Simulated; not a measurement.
System: ScPt₃, space group Pm-3m (No. 221).

The given structure:
```xyz
4
Lattice="3.9537 0.0000 0.0000 0.0000 3.9537 0.0000 0.0000 0.0000 3.9537" Properties=species:S:1:pos:R:3 pbc="T T T"
Sc    0.0000    0.0000    0.0000
Pt    0.0000    1.9768    1.9768
Pt    1.9768    0.0000    1.9768
Pt    1.9768    1.9768    0.0000
```

One of the inputs:
```
crystal:
  lattice:
    - [3.9536871339, 0.0, 0.0]
    - [0.0, 3.9536871339, 0.0]
    - [0.0, 0.0, 3.9536871339]
  atoms:
    - { symbol: Sc, position: [0.0, 0.0, 0.0] }
    - { symbol: Pt, position: [0.0, 0.5, 0.5] }
    - { symbol: Pt, position: [0.5, 0.0, 0.5] }
    - { symbol: Pt, position: [0.5, 0.5, 0.0] }
basis:
  ecutwfc: 420
kpoints:
  mp_grid: { grid: [10, 10, 10] }
hamiltonian:
  xc: pbesol
scf:
  occupations: { method: fermi_dirac, width: 0.15 }
output:
  eigenvalues: true
phonons:
  method: dfpt
  eigenvectors: true
```

Command:
```bash
dft run input.yaml --threads 1 --pin off --max-ram 3072MiB --backend cpu --events-out ev --progress --plain --runs-dir out
```

Calculation: mode Grüneisen parameters, minus d ln(frequency) over d ln(volume), from cells at 0.98 and 1.02 times the rest volume with shape and atoms relaxed, modes matched by rank; plane waves with PAW datasets, Γ-centred k mesh. Level: PBEsol, no spin polarisation.

- wave cutoff: 420 eV
- k mesh: 10×10×10
- occupations: Fermi–Dirac
- smearing width: 0.15 eV
- phonon method: linear response
- q mesh: 1×1×1

What does the calculation give for the mode Grüneisen parameters against frequency?

They run from 2.34 to 2.51; none is negative, so every mode shown stiffens under compression.

```json
{"at": "(0 0 0)", "frequency (cm⁻¹)": "125.4", "γ": "2.34"}
{"at": "(0 0 0)", "frequency (cm⁻¹)": "125.4", "γ": "2.34"}
{"at": "(0 0 0)", "frequency (cm⁻¹)": "125.4", "γ": "2.34"}
{"at": "(0 0 0)", "frequency (cm⁻¹)": "161.0", "γ": "2.51"}
{"at": "(0 0 0)", "frequency (cm⁻¹)": "161.0", "γ": "2.51"}
{"at": "(0 0 0)", "frequency (cm⁻¹)": "161.0", "γ": "2.51"}
{"at": "(0 0 0)", "frequency (cm⁻¹)": "233.2", "γ": "2.47"}
{"at": "(0 0 0)", "frequency (cm⁻¹)": "233.2", "γ": "2.47"}
{"at": "(0 0 0)", "frequency (cm⁻¹)": "233.2", "γ": "2.47"}
```

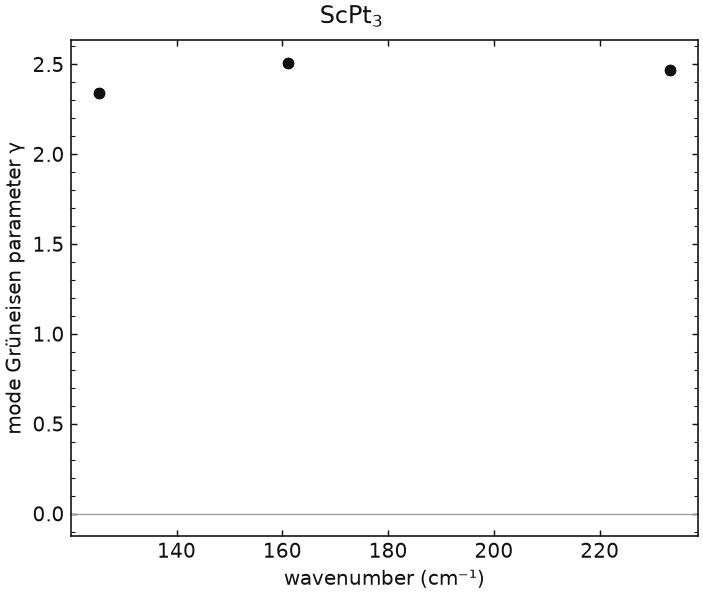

Caveats: metal sensitive to the k mesh.

Wall times: PBEsol single point (2 runs, 4 atoms), 6.6 to 11 s each; PBEsol cell relaxation (4 atoms), 32 s; PBEsol phonon run (3 runs), 3.9 to 4.6 min each. They ran on one thread of Arm Neoverse V1. Each time covers all that its run computed. The hosts were shared, so the times are rough. The program was a development build.
